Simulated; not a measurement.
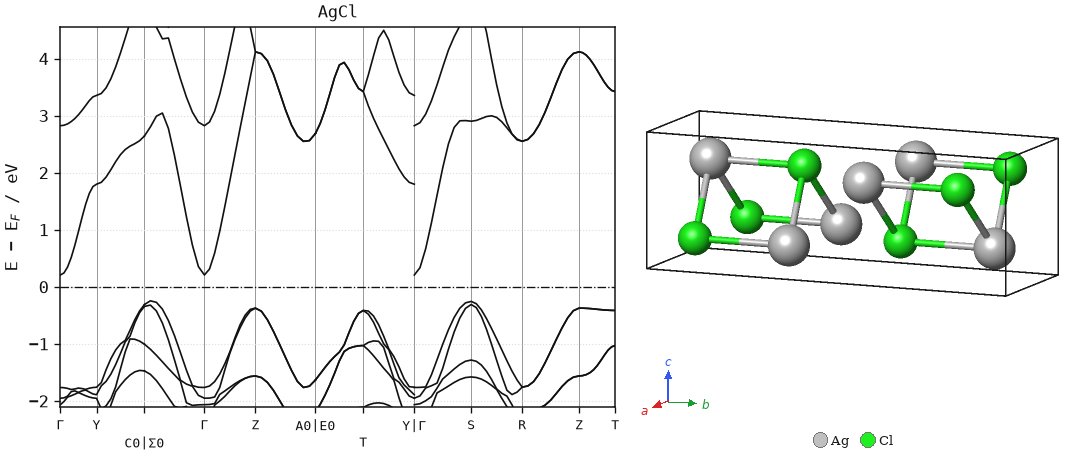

Band structure, beside the structure. Energies are counted from the Fermi level.

This input was run:

```
crystal:
  lattice:
    - [1.8631438178, -5.5561090586, 0.0]
    - [1.8631438178, 5.5561090586, 0.0]
    - [0.0, 0.0, 3.9419952114]
  atoms:
    - { symbol: Ag, position: [0.3957836907, 0.6042163093, 0.75] }
    - { symbol: Ag, position: [0.6042163093, 0.3957836907, 0.25] }
    - { symbol: Cl, position: [0.8659204715, 0.1340795285, 0.25] }
    - { symbol: Cl, position: [0.1340795285, 0.8659204715, 0.75] }
kpoints:
  mp_grid: { grid: [8, 8, 6] }
  band_path:
    path:
      - [[0.0, 0.0, 0.0], [-0.5, 0.5, 0.0], [-0.2781119676759, 0.7218880323241, 0.0]]
      - [[0.2781119676759, 0.2781119676759, 0.0], [0.0, 0.0, 0.0], [0.0, 0.0, 0.5], [0.2781119676759, 0.2781119676759, 0.5]]
      - [[-0.2781119676759, 0.7218880323241, 0.5], [-0.5, 0.5, 0.5], [-0.5, 0.5, 0.0]]
      - [[0.0, 0.0, 0.0], [-4.355737419858e-17, 0.5, 0.0], [-4.355737419858e-17, 0.5, 0.5], [0.0, 0.0, 0.5], [-0.5, 0.5, 0.5]]
    npoints: 10
hamiltonian:
  xc: pbe
scf:
  occupations: { method: fermi_dirac, width: 0.02 }
  n_extra_bands: 5
output:
  forces: true
  stress: true
  eigenvalues: true
```

System: AgCl, space group Cmcm, 4 atoms in the primitive cell, relaxed with r2SCAN.

PBE, built-in PAW set, no spin polarisation, no spin-orbit coupling, 8×8×6 k mesh, 420 eV cutoff, Fermi-Dirac smearing of 0.02 eV.

### Read off the fundamental gap and say whether it is direct.

The bands leave a gap. The gap along this path is 0.45 eV and indirect, from the valence-band top between Σ0 and Γ to the conduction-band bottom at Γ; the smallest direct gap is 1.97 eV, at Γ. At S the top valence band lies only 0.01 eV lower.

### How much do the top valence band and the lowest conduction band disperse along the path?

The top valence band spans 1.6 eV and the lowest conduction band 3.9 eV.

### What are the direct gaps at T, Z and R?

The direct gaps are 3.83 eV at T, 4.49 eV at Z and 4.31 eV at R.

LDA, GGA and most meta-GGA functionals understate gaps. The usual form of AgCl is rocksalt. In reduced coordinates of the cell that was run, Y is (−0.5, 0.5, 0), Z is (0, 0, 0.5), T is (−0.5, 0.5, 0.5), S is (0, 0.5, 0) and R is (0, 0.5, 0.5).

Run time: the PBE band structure behind this (4 atoms in its input) took 6.5 s of wall time on 2 threads of Arm Neoverse V2, with a peak memory of 0.44 GiB. Launch command: `dft run input.yaml --threads 2 --pin off --max-ram 2211MiB --backend cpu --events-out ev --progress --plain --runs-dir out`. The host was shared with other jobs. The program was a development build.
